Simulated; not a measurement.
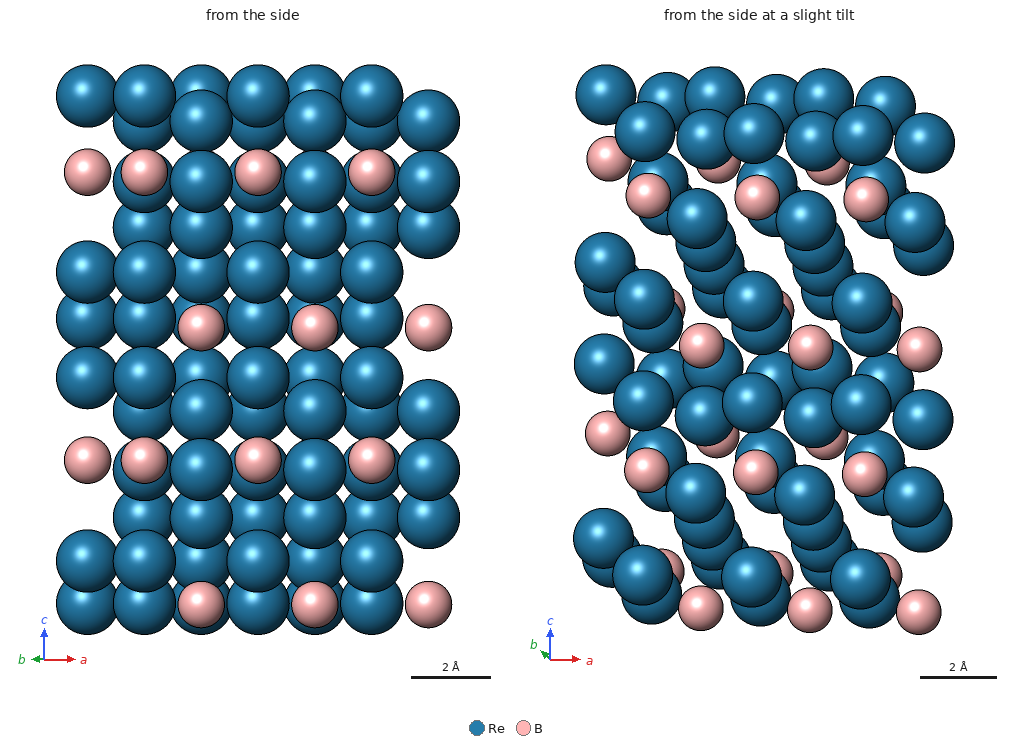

A spheres-only picture of a periodic slab, seen from the side and from the side at a slight tilt. The surface normal points up in side views; the vacuum is left out. 3×2 cells are drawn in the plane, with atoms at the edges repeated.

The cell holds 12 Re, 4 B. The slab was cut from bulk Re3B (Cmcm).

Question: With which atoms do the two faces end?

Answer: The top face ends in Re, the bottom face in B and Re. The faces differ, so the slab can carry a dipole.

Question: What is the slab's thickness, atom centre to atom centre?

Answer: About 13 Å from the lowest to the highest atom.

Question: Go down through the slab and list the planes.

Answer: Twelve planes: Re / Re / ReB / Re / Re / ReB / Re / Re / ReB / Re / Re / ReB.

Question: Which lattice plane is parallel to the surface?

Answer: (0 0 1).

Level of theory and settings: DFT PBEsol, scalar-relativistic, plane waves, PAW, a plane-wave cutoff of 420 eV, 13×8×1 k-mesh, Gaussian smearing of 0.1 eV, no spin polarisation.

Question: How large is the work function at the top and at the bottom?

Answer: 4.78 eV at the top and 4.83 eV at the bottom.

Starting structure: a structure based on an entry of the Crystallography Open Database, from which, or from its relaxed cell, a slab was cut. The atoms were relaxed in a fixed cell with the program, DFT PBEsol, scalar-relativistic, plane waves, PAW.

Cost: the PBEsol relaxation behind this (16 atoms in its input) needed 12 min of wall time on 4 threads of Intel Xeon Platinum 8488C (Sapphire Rapids), with a peak memory of 2.2 GiB. Command: `dft run input.yaml --threads 4 --pin off --max-ram 10240MiB --backend cpu --events-out ev --progress --plain --runs-dir out`. The host was shared, and the program was a development build.
